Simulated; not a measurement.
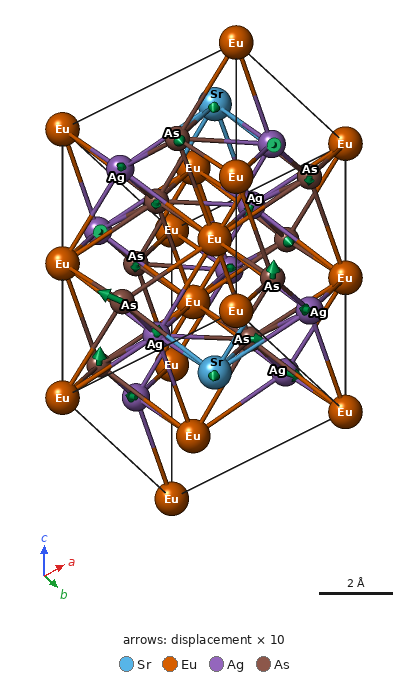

This is a relaxation of a defect cell of composition SrEu5Ag6As6. The starting structure is drawn; green arrows show the displacements, magnified 10 times.

A ball-and-stick model of the cell of the calculation, seen from a free direction.

Atoms near the defect were shaken at random by about 0.03 Å in each direction, so part of the fall in energy undoes that.

Computed with DFT PBE, scalar-relativistic, plane waves, PAW.

Input file:
```yaml
crystal:
  lattice:
    - [6.8194925585, -3.9372358644, 0.0]
    - [0.0, 7.8744717288, 0.0]
    - [0.0, 0.0, 8.0160083123]
  atoms:
    - { symbol: Sr, position: [0.6658464172, 0.3347032572, 0.004568289] }
    - { symbol: Eu, position: [0.3333333333, 0.6666666667, 0.0], spin: 7.52 }
    - { symbol: Eu, position: [0.0, 0.0, 0.0], spin: 7.52 }
    - { symbol: Eu, position: [0.6666666667, 0.3333333333, 0.5], spin: 7.52 }
    - { symbol: Eu, position: [0.3333333333, 0.6666666667, 0.5], spin: 7.52 }
    - { symbol: Eu, position: [0.0, 0.0, 0.5], spin: 7.52 }
    - { symbol: Ag, position: [-0.0006024983, 0.3256586934, 0.7448008954] }
    - { symbol: Ag, position: [0.6685949598, 0.6661298639, 0.7512368214] }
    - { symbol: Ag, position: [0.333176797, -0.0014826452, 0.7438084604] }
    - { symbol: Ag, position: [0.3306886392, 0.3353875129, 0.2510532694] }
    - { symbol: Ag, position: [0.0039051848, 0.6665585746, 0.2512438902] }
    - { symbol: Ag, position: [0.6588276715, -0.006930665, 0.2554096856] }
    - { symbol: As, position: [-0.0014852175, 0.3358010152, 0.2491842482] }
    - { symbol: As, position: [0.6600286533, 0.6642593629, 0.2546776408] }
    - { symbol: As, position: [0.3401400916, 0.0064808366, 0.2504003276] }
    - { symbol: As, position: [0.3325950631, 0.3309865004, 0.7495285046] }
    - { symbol: As, position: [0.0029281984, 0.6663585417, 0.7498227849] }
    - { symbol: As, position: [0.6626063478, -0.0018154313, 0.7508431855] }
basis:
  ecutwfc: 420
  xc_grid: 2
kpoints:
  mp_grid: { grid: [3, 3, 3], shift: [0.0, 0.0, 0.0] }
hamiltonian:
  xc: pbe
scf:
  occupations: { method: gaussian, width: 0.05 }
  lower_state_search: "off"
output:
  forces: true
  stress: false
  eigenvalues: true
  populations: true
  write_density: true
  write_potential: true
  elf: true
  volumetric_format: npy
magnetization:
  spin_polarized: true
relax:
  adjacent_minimum: "off"
  f_tol: 0.03
  max_steps: 40
```

Command:
```bash
dft run input.yaml --threads 8 --pin off --max-ram 14336MiB --backend cpu --events-out ev --progress --plain --runs-dir out
```

Question: What happened in the run?

Answer: The largest move is that of As15, 0.078 Å along [−2 −2 1]. By element the largest moves are As 0.078 Å, Ag 0.061 Å, Sr 0.039 Å, Eu 0.006 Å. The cell stays as it was. Near-neighbour distances that change, for instance: Sr1–As15 3.242 → 3.333 Å, Ag11–As14 2.699 → 2.629 Å, Sr1–Ag7 3.380 → 3.313 Å, Ag12–As15 2.564 → 2.628 Å. After 2 geometry steps the energy has fallen by 68.8 meV per cell of the calculation. The largest force component goes from 0.55 to 0.0033 eV/Å. The run took 6 min on 8 threads of Arm Neoverse V1, on a shared host, peak memory 4.4 GiB.

Limits of the set-up: the periodic images lie only 7.9 Å apart, so the values are limited by the cell's size; 4f states are treated without a Hubbard U.
